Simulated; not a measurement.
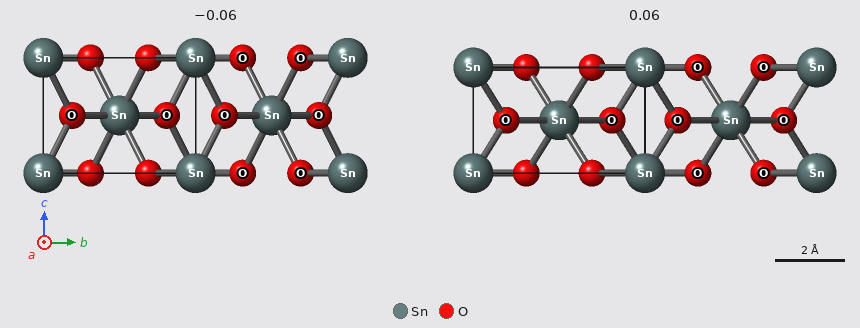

A crystal of SnO$_{2}$ (set up in Pnnm), under biaxial strain in the a–b plane (c and atoms relaxed), with energies (extrapolated to zero smearing) counted from the relaxed crystal, which is the row at zero. The picture shows the first and the last member. The picture is a ball-and-stick view of the cell of the calculation, repeated 1 × 2 × 1 with one cell outlined, seen along the a axis.

Computed with an electronic-structure code: DFT LDA, scalar-relativistic, plane waves, PAW. Set-up: plane-wave cutoff 420 eV; k-point mesh 6 × 6 × 8; occupations gaussian; smearing width 0.02 eV; no spin polarisation; force threshold 0.008 eV/Å.

| strain | energy (meV/atom) | a (Å) | b (Å) | c (Å) | band gap (eV) |
| --- | --- | --- | --- | --- | --- |
| −0.06 | 91.79 | 4.438 | 4.441 | 3.364 | 1.78 |
| −0.04 | 39.68 | 4.532 | 4.535 | 3.298 | 1.57 |
| −0.02 | ? | ? | ? | ? | ? |
| 0.0 | 0.00 | 4.721 | 4.724 | 3.190 | 1.16 |
| 0.02 | 9.11 | 4.816 | 4.819 | 3.148 | 0.97 |
| 0.04 | 34.32 | 4.910 | 4.913 | 3.112 | 0.82 |
| 0.06 | 72.79 | 5.005 | 5.008 | 3.083 | 0.72 |

Question: Estimate the missing row from the others, and compare with the calculation.

Answer: A parabola through three neighbouring rows (−0.06, −0.04, 0.0) gives, with Lagrange weights, (−0.3333)(91.79) + (1.0000)(39.68) + (0.3333)(0.00) = 9.09 meV/atom. The calculation gives 9.57 meV/atom (a = 4.627 Å, b = 4.630 Å, c = 3.240 Å). The estimate is 0.48 meV/atom too low. For the gap a parabola through the rows −0.06, −0.04, 0.0 gives 1.36 eV, and the calculation 1.36 eV (semilocal gaps, lower than measured ones as a rule). From the first member to the last: O–Sn 1.943 → 2.183 Å, O–Sn 2.064 → 2.053 Å.

The whole series:

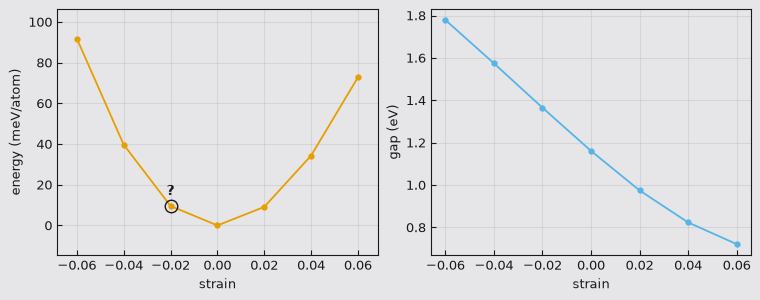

Whether another phase lies lower wasn't checked.

Wall time of the runs with 6 atoms in the input, where recorded: LDA single point, 18 s on one thread of Intel Xeon at 2.5 GHz (Skylake/Cascade Lake); LDA cell relaxation (6 runs), 22 to 49 s each on one thread of virtual AMD Turin (Zen 5). Launch command: `dft run input.yaml --threads 1 --pin off --max-ram 2560MiB --backend cpu --events-out ev --progress --plain --runs-dir out`. Each time covers all that its run computed. The hosts were shared with other jobs. The program was a development build.
